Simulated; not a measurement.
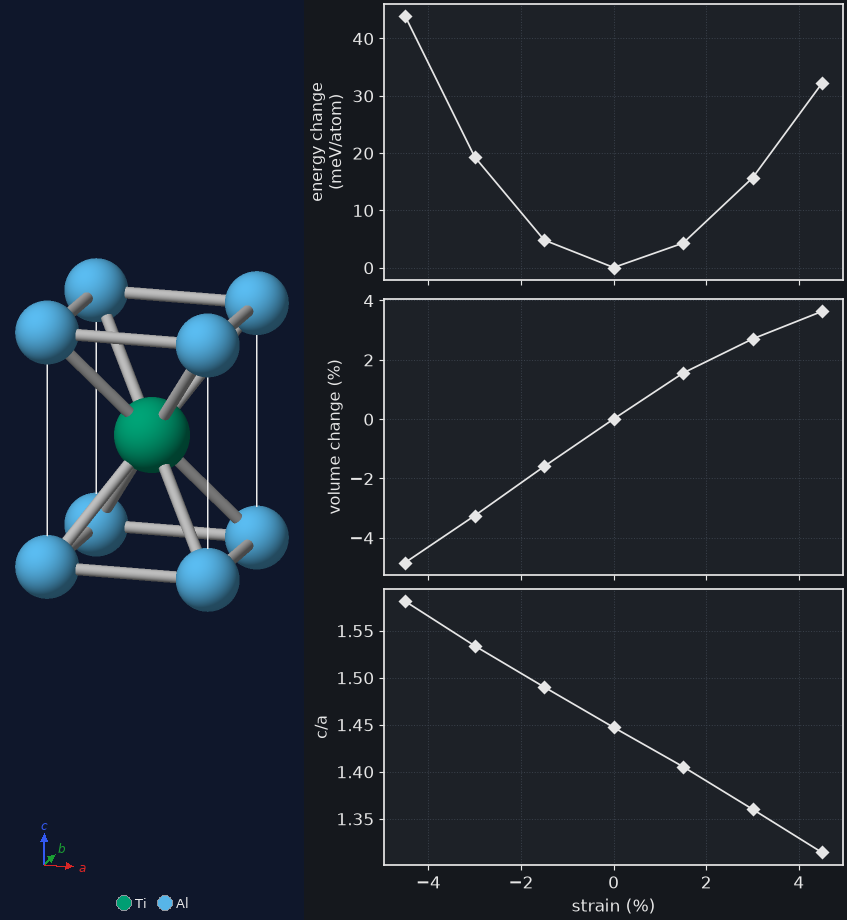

Caption: Energy change, volume change and c/a against strain for TiAl, space group P4/mmm (No. 123). The cell is drawn beside the plot.

The energy rises on both sides of the starting structure, which is therefore the lowest of these points. The energy change is 43.83 meV/atom at strain −4.5 % and 32.15 meV/atom at 4.5 %; the lowest computed point is at strain 0.0 % (0.00 meV/atom), in a single well. The volume change rises from −4.84 % at strain −4.5 % to 3.63 % at 4.5 %. The c/a falls from 1.5810 at strain −4.5 % to 1.3140 at 4.5 %. The solid is metallic at every point.

Computed with an electronic-structure code: energy, stress and cell of a relaxed crystal along a series of strains, atoms and what the cell freedom names relaxed within the symmetry; plane waves with PAW datasets, Γ-centred k mesh; energies extrapolated to zero smearing. Level: r2SCAN, no spin polarisation.

| setting | value |
| --- | --- |
| wave cutoff | 500 eV |
| k mesh | 18×18×14 |
| occupations | Gaussian |
| smearing width | 0.1 eV |
| strain kind | biaxial in the ab plane |
| cell freedom | length and tilt of c free |

Cell as given: a = 2.810 Å, b = 2.810 Å, c = 4.066 Å, α = 90.00°, β = 90.00°, γ = 90.00°; 2 atoms.

Wall time of the runs with 2 atoms in the input: r2SCAN single point, 25 s on one thread of Arm Neoverse V1; r2SCAN cell relaxation (6 runs), 81 s to 1.7 min each on one thread of Arm Neoverse V2. This isn't a like-for-like benchmark. The hosts were shared with other jobs. The program was a development build.
